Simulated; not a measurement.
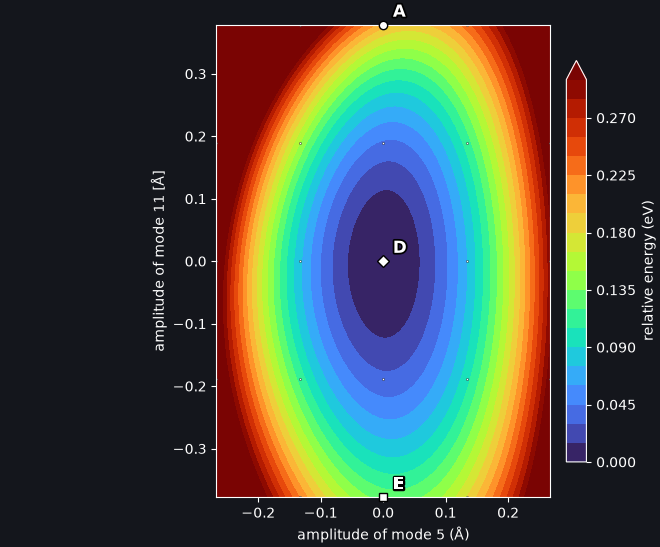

CaAlSiH (P3m1, No. 156; 4 atoms in the cell). The energy is mapped over two normal modes frozen in (zone-centre modes of the 4-atom cell of this scan). First axis: amplitude of mode 5 (182 cm⁻¹), largest displacement. Second axis: amplitude of mode 11 (749 cm⁻¹), largest displacement. Nothing is relaxed (the cell and all other modes fixed). Grid: 5 × 5 points. Points are written as (first, second). Energies: eV per cell, counted from the lowest grid point. The band gap closes in part of the range. All numbers below come from DFT PBEsol, scalar-relativistic, plane waves, PAW. Settings: cutoff 520 eV, k-mesh 9×9×8 in the order of the run's cell vectors, gaussian smearing 0.03 eV, no spin polarisation.

The picture shows filled contours, dots at the grid points, one colour for all values above the top of the scale, lettered points. Between grid points the surface is interpolated.

**Is A the lowest point of the computed grid?**

No. A lies 0.201 eV above the lowest grid point, which is at (0.000 Å, 0.00 Å).

**Rank the lettered points by energy, lowest first.**

D (0.000 eV), E (0.129 eV), A (0.201 eV).

Time and hardware: the run behind this (4 atoms in its input) took 11 min of wall time on one thread of Arm Neoverse V1. Command: `dft run input.yaml --threads 1 --pin off --max-ram 2048MiB --backend cpu --events-out ev --progress --plain --runs-dir out`. The host was shared with other jobs. The program was a development build.
